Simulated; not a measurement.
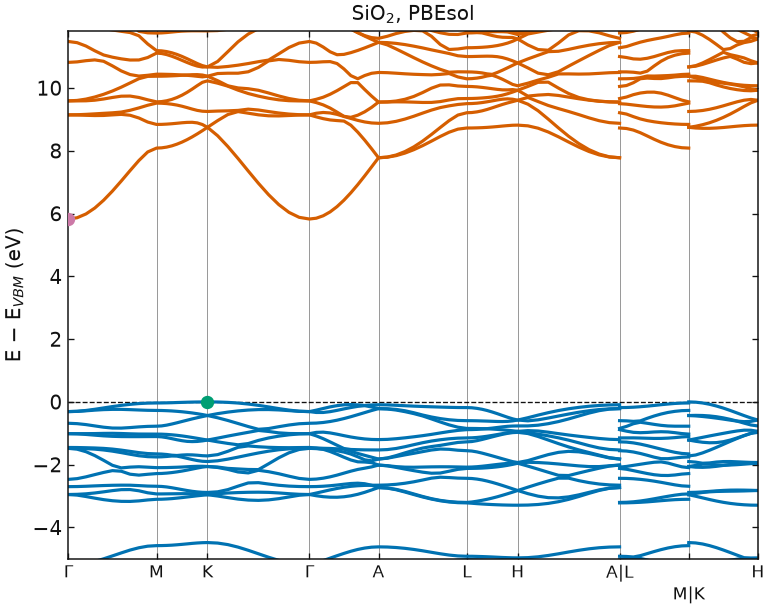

Band structure of SiO2, space group P3_221, 9 atoms in the cell (a = 4.917 Å, c = 5.432 Å (hexagonal axes)). PBEsol, built-in PAW, no spin polarisation, no spin-orbit coupling, 6×6×5 k mesh, 420 eV cutoff, Fermi-Dirac smearing of 0.05 eV. Energies are counted from the top of the valence band.

The material is gapped. The gap along this path is 5.83 eV and indirect, from the valence-band top at K to the conduction-band bottom at Γ; the smallest direct gap is 6.12 eV, between Γ and A. At M the top valence band lies only 0.03 eV lower. The top valence level at K is a single band, not degenerate (spin aside). The top valence band spans 0.6 eV and the lowest conduction band 3.0 eV. The direct gaps are 8.12 eV at M, 6.14 eV at Γ and 8.75 eV at K.

The PAW data sets were made with another functional. LDA, GGA and most meta-GGA functionals understate gaps.

Cost: the PBEsol band structure behind this (9 atoms in its input) needed 20 s on 4 threads of Arm Neoverse N1, with a peak memory of 0.54 GiB. The host was shared, so the time is rough. The program was a development build.
